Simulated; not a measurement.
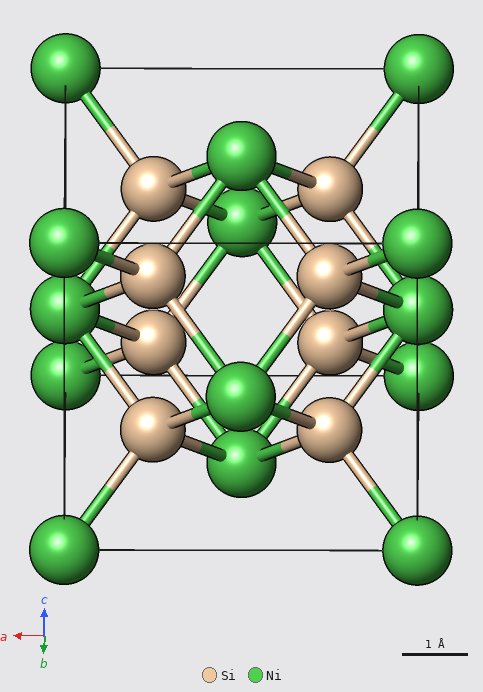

Reference structure: crystalline Si2Ni (built on the Si2Ni-type type). The picture is a ball-and-stick view of the conventional cell (4 times the calculation's cell), seen from a free direction. Lengths and directions refer to the drawn axes.

Theory: DFT PBE, scalar-relativistic, plane waves, PAW. (plane-wave cutoff 420 eV; k-point mesh 12 × 12 × 12; occupations gaussian; smearing width 0.05 eV; collinear spin)

The variant: All lengths are scaled by −1.4 % (volume −4.0 %), the atoms keeping their fractional coordinates. No relaxation follows.

Q: What is the effect?

A: Energy change: +10.5 meV per atom. The pressure goes from 0.0 to 6.5 GPa. All forces vanish by symmetry. Near-neighbour distances before and after: Ni–Si 2.357 → 2.325 Å. The space group stays Fm-3m (No. 225).

The changed structure in the same view:

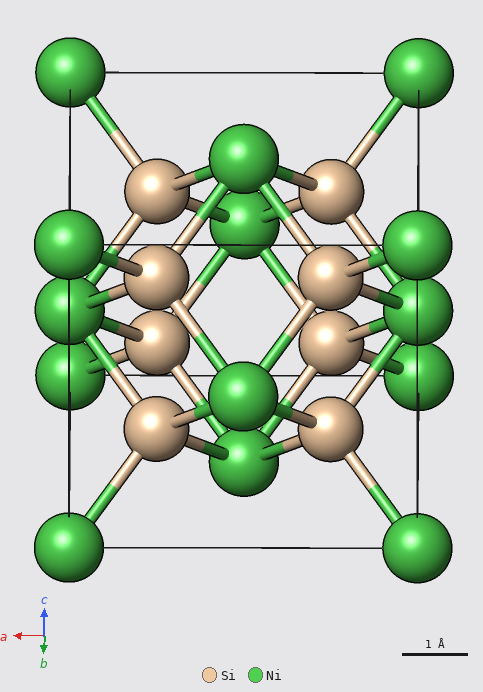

Time and hardware: two timed runs behind this (PBE single point; inputs of 3 atoms) took 2.3 s of wall time each, on 4 threads of Arm Neoverse V2. The hosts were shared, so the times are rough. The program was a development build.
